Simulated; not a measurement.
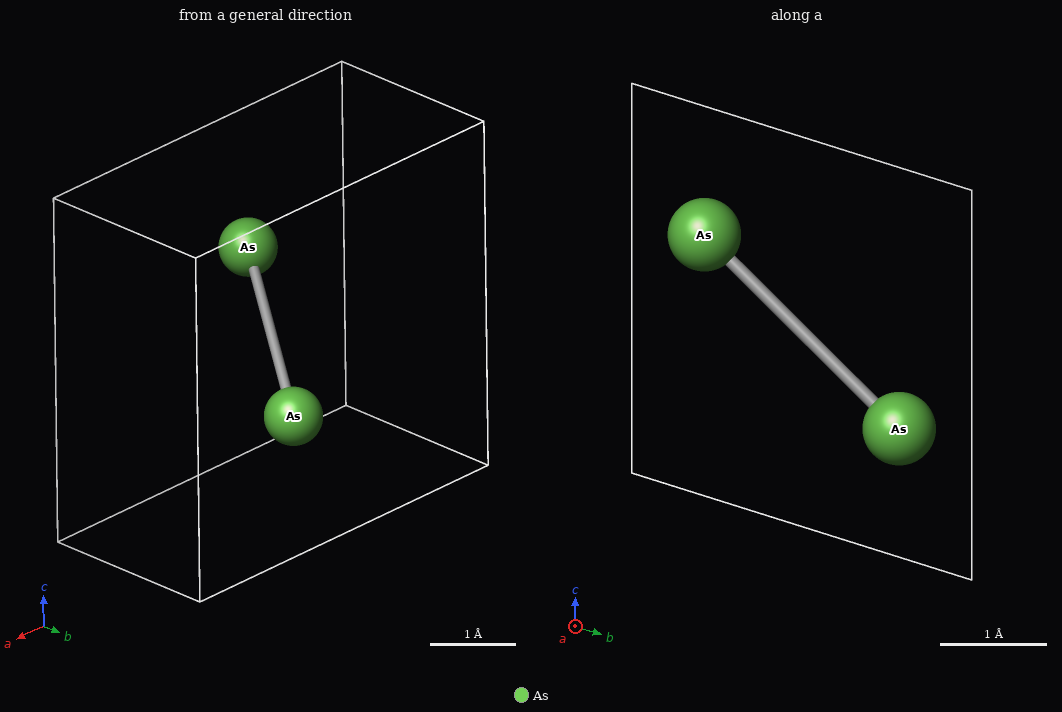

The figure gives a ball-and-stick picture of the atoms, viewed from a general direction and along the a axis. The conventional unit cell is outlined; an atom on or near a face, edge or corner is repeated at each equivalent position.

Unit-cell dimensions: a = 3.84 Å, b = 3.86 Å, c = 4.12 Å, α = 91.60°, β = 115.95°, γ = 118.57°.

Question: How many atoms belong to the cell?

Answer: 2 (arsenic), counting shared atoms by their share.

Question: Identify the space group.

Answer: P-1 (No. 2), with As on 2i.

Question: What extended units do the bonds make?

Answer: The contacts within bonding distance build As layers parallel to (001).

It goes back to a measured structure from the Crystallography Open Database. The cell was then strained or its atoms displaced on purpose. It went into a calculation with the program.

The PBE single point behind this (2 atoms in its input) needed 72 s of wall time on one thread (processor not recorded). The command was `dft run input.yaml --threads 1 --pin off --max-ram 1331MiB --backend cpu --events-out ev --progress --plain --runs-dir out`. The program was a development build.
